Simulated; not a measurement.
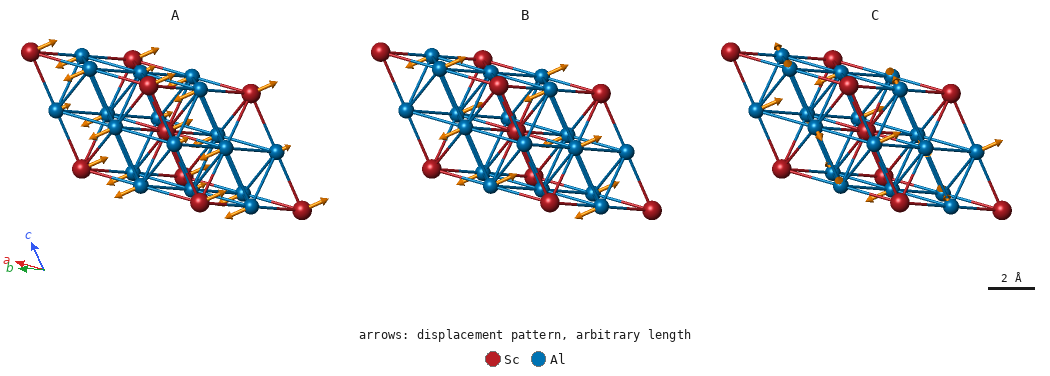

Three modes of crystalline ScAl$_{3}$ at the zone centre of a doubled cell, in no order (one member of each degenerate set). The orange arrows are the displacements of the atoms (eigenvector over the root of the mass), of arbitrary overall length and sign. A ball-and-stick model of the cell of the calculation, seen from a free direction.

Level of theory: DFT PBE, scalar-relativistic, plane waves, PAW. Set-up: plane-wave cutoff 420 eV; k-point mesh 10 × 10 × 10; occupations gaussian; smearing width 0.15 eV; no spin polarisation.

Q: Rank the modes by frequency, softest first.

A: C (144 cm⁻¹), B (252 cm⁻¹), A (328 cm⁻¹). C, doubly degenerate: The Sc atoms stay at rest; atoms of one kind move against one another, with no net shift of their sublattice. B, triply degenerate: The Sc atoms stay at rest; all motion is along [1 1 −1] of the drawn cell; atoms of one kind move against one another, with no net shift of their sublattice. A, triply degenerate: All motion is along [1 1 −1] of the drawn cell; the kinetic energy is shared as Al 60 %, Sc 40 %. The crystal is metallic in this run.

Cost: the PBE phonon run behind this needed 20 s (wall time) on 2 threads of AMD EPYC 9R45 (Zen 5), with a peak memory of 0.89 GiB. The command was `dft run input.yaml --threads 2 --pin off --max-ram 5120MiB --backend cpu --events-out ev --progress --plain --runs-dir out`. The host was shared, so the time is rough. The program was a development build.
